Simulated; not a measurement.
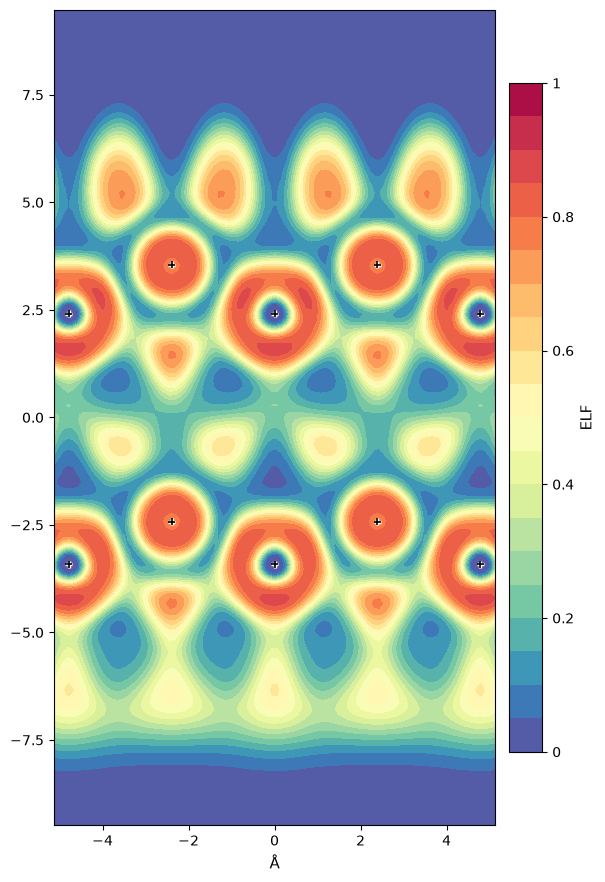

The electron localisation function on a plane through atoms (crosses mark nuclei in the plane).

Computed with DFT PBEsol, scalar-relativistic, plane waves, PAW.

Candidates:
A. HfS (slab), a = 3.36 Å, b = 3.41 Å, c = 25.66 Å, α = 90.00°, β = 90.00°, γ = 90.00°. 
B. Al (slab), a = 4.04 Å, b = 4.95 Å, c = 25.84 Å, α = 90.00°, β = 90.00°, γ = 114.09°. Not relaxed (largest force component 0.4 eV/Å); computed without spin polarisation.

Which candidate gave the map?

Answer. Candidate A: HfS on the (11̄0) plane of the calculation cell, a cut from vacuum to vacuum, which holds S and Hf. Hf–S (2.59 Å): the ELF peaks at about 0.85 in the valence shell of S, 0.8 Å from its nucleus, and is about 0.25 at the midpoint; no shared electron pair shows on this line. Hf–S (2.65 Å): the ELF peaks at about 0.85 in the valence shell of S, 0.8 Å from its nucleus, and is about 0.30 at the midpoint; no shared electron pair shows on this line.

Wall-clock times: PBEsol single point (13 atoms), 65 s; PBEsol relaxation (8 atoms), 9.5 min. They ran on one thread of AMD EPYC 7R43 (Zen 3). This isn't a like-for-like benchmark. The hosts were shared, so the times are rough. The program was a development build.
